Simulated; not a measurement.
A series of calculations on TiC

### Relaxation

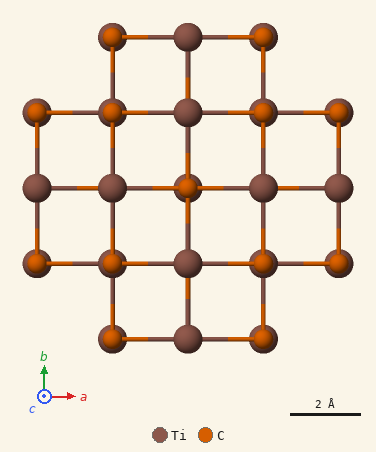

Crystalline TiC (set up in Fm-3m), before the relaxation. A ball-and-stick model of the conventional cell (4 times the calculation's cell), seen along the c axis. Lengths and directions refer to the drawn axes.

Computed with DFT PBEsol, scalar-relativistic, plane waves, PAW.

Input
```yaml
crystal:
  lattice:
    - [0.0, 2.164, 2.164]
    - [2.164, 0.0, 2.164]
    - [2.164, 2.164, 0.0]
  atoms:
    - { symbol: Ti, position: [0.0, 0.0, 0.0] }
    - { symbol: C, position: [0.5, 0.5, 0.5] }
basis:
  ecutwfc: 420
kpoints:
  mp_grid: { grid: [16, 16, 16] }
hamiltonian:
  xc: pbesol
scf:
  occupations: { method: gaussian, width: 0.1 }
output:
  forces: true
  stress: true
  eigenvalues: true
relax:
  adjacent_minimum: "off"
  f_tol: 0.005
  max_steps: 80
  cell: { stress_tol: 0.05 }
```

Command:
```bash
dft run input.yaml --threads 1 --pin off --max-ram 2560MiB --backend cpu --events-out ev --progress --plain --runs-dir out
```

> Predict the outcome.

The energy falls by 4.8 meV per atom in 2 accepted moves (3 points after the start). All forces vanish by symmetry, so only the cell relaxes. Pressure: −6.16 GPa at the start and −0.03 GPa at the end. The SCF was repeated once at an unchanged geometry on a basis and grid sized afresh for the cell, which shifted the energy by 0.4 meV per atom at most. No atom moves by more than 0.005 Å relative to the cell. Cell: a = b = c 4.328 → 4.293 Å (−0.8 %). Volume −2.4 %. Near-neighbour distances that change, for instance: Ti1–Ti1 3.060 → 3.036 Å, Ti1–C2 2.164 → 2.147 Å. The space group stays Fm-3m (No. 225).

### Relaxation

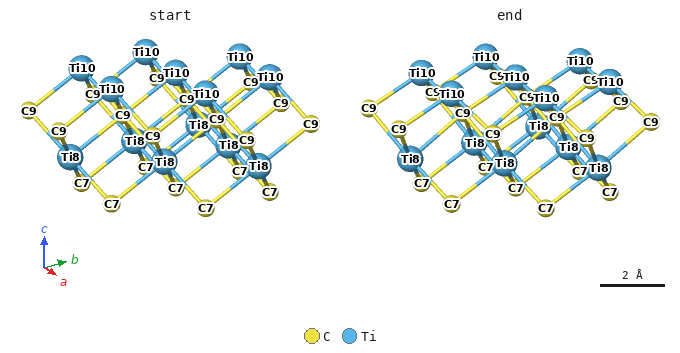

The structure of a slab of composition TiC (cut from the Fm-3m phase) before (left) and after (right) a relaxation, at one scale.

Style: ball-and-stick. Shown: the atoms within 5.0 Å of the atom that moves most (axes of the 3 × 3 repeat of the cell, outlined in the plane, without the vacuum), slightly off an axis.

Case: (1 1 1) slab, atoms relaxed. The slab is the (1 1 1) face of TiC.

Method: DFT PBEsol, scalar-relativistic, plane waves, PAW. Set-up: plane-wave cutoff 420 eV; k-point mesh 12 × 12 × 1; occupations gaussian; smearing width 0.1 eV; no spin polarisation; dipole correction; atoms relaxed in a fixed cell; force threshold 0.02 eV/Å; at most 60 steps.

Summarise the run.

Ti10 moves most relative to the layer's centre: 0.15 Å along the normal (−c). By element the largest moves are Ti 0.15 Å, C 0.13 Å. The cell stays as it was. Some distances before and after: C9–Ti10 2.147 → 2.030 Å, Ti8–Ti10 3.036 → 2.960 Å, Ti8–C9 2.147 → 2.219 Å, C7–Ti8 2.147 → 2.117 Å. Among the angles between lasting bonds that change: Ti8–C9–Ti10 180.0° → 172.5°, Ti10–C9–Ti10 90.0° → 96.8°, C9–Ti10–C9 90.0° → 96.8°. After 4 accepted moves (5 points after the start) the energy has fallen by 0.290 eV per cell of the calculation. The largest force component goes from 2 to 0.0088 eV/Å. 1 step only repeated the SCF at the same geometry. The run took 6.1 min on 1 thread of AMD EPYC 7571 (shared host), peak memory 0.55 GiB.

### A change

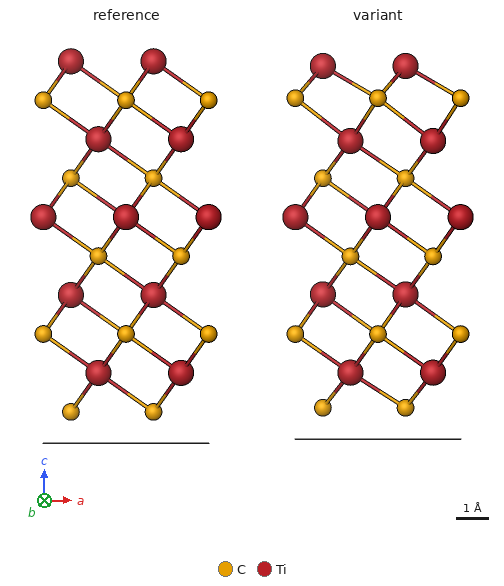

Left: a (1 1 1) slab of TiC as cut from the relaxed bulk. Right: the same structure after one change, at the same scale. Style: ball-and-stick. Shown: the 2 × 2 repeat of the cell, outlined in the plane, without the vacuum, along the b axis.

Level of theory: DFT PBEsol, scalar-relativistic, plane waves, PAW. Set-up: plane-wave cutoff 420 eV; occupations gaussian; smearing width 0.1 eV; no spin polarisation. The k-mesh is chosen for each cell (12×12×14, 12×12×1).

The atoms of the slab are relaxed at the bulk's in-plane cell.

> And its effect?

The surface energy (mean of the two faces) falls from 6.29 to 6.00 J/m². The top spacing, between the Ti and C planes, goes from 1.24 to 1.02 Å (−17.3 %), the bottom one (C to Ti) from 1.24 to 1.12 Å (−9.9 %). The lattice vectors keep their values. The atom that moves furthest relative to the layer's centre is a Ti atom (0.15 Å along the normal (−c)). By element the largest moves are Ti 0.15 Å, C 0.13 Å. Near-neighbour distances before and after: C–Ti 2.147 → 2.030 to 2.219 Å.
